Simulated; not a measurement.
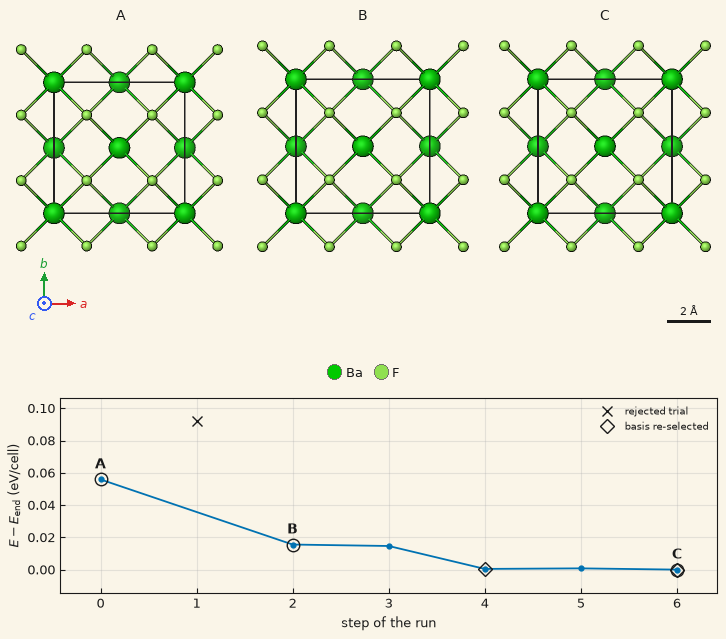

Frames of a relaxation of crystalline BaF2 (a generated structure, set up in Fm-3m), marked on the history of the run. Style: ball-and-stick. Shown: the conventional cell (4 times the calculation's cell), along the c axis. Lengths and directions refer to the drawn axes.

Case: Sr → Ba on all its sites, cell and atoms relaxed.

All numbers below come from DFT PBE, scalar-relativistic, plane waves, PAW. (plane-wave cutoff 420 eV; k-point mesh 6 × 6 × 6; occupations gaussian; smearing width 0.02 eV; no spin polarisation; cell and atoms relaxed; force threshold 0.01 eV/Å; at most 60 steps)

Q: What happens along the run?

A: After 3 accepted moves (6 points after the start) the energy has fallen by 55.9 meV per cell of the calculation. All forces vanish by symmetry, so only the cell relaxes. The pressure goes from 4.57 to 0.08 GPa. The line search rejected the trial step at point 1 of the run, counted from 0. The SCF was repeated twice at an unchanged geometry on a basis and grid sized afresh for the cell, which shifted the energy by 14.2 meV per cell of the calculation at most. The atoms keep their places relative to the cell (all moves are under 0.005 Å). Cell: a = b = c 6.099 → 6.243 Å (+2.4 %). Volume +7.3 %. Near-neighbour distances that change, for instance: Ba–F 2.641 → 2.703 Å. The space group stays Fm-3m (No. 225). Energy changes below include the shifts from bases selected anew. From step 0 to 2: volume +7.0 %, energy −40.3 meV per cell of the calculation. From step 2 to 6: volume +0.2 %, energy −15.5 meV per cell of the calculation.

Time and hardware: a run of the PBE cell relaxation behind this (3 atoms in its input) took 8.3 s (wall time) on one thread of Arm Neoverse V1, with a peak memory of 0.31 GiB. Command: `dft run input.yaml --threads 1 --pin off --max-ram 2560MiB --backend cpu --events-out ev --progress --plain --runs-dir out`. The host was shared, and the program was a development build.
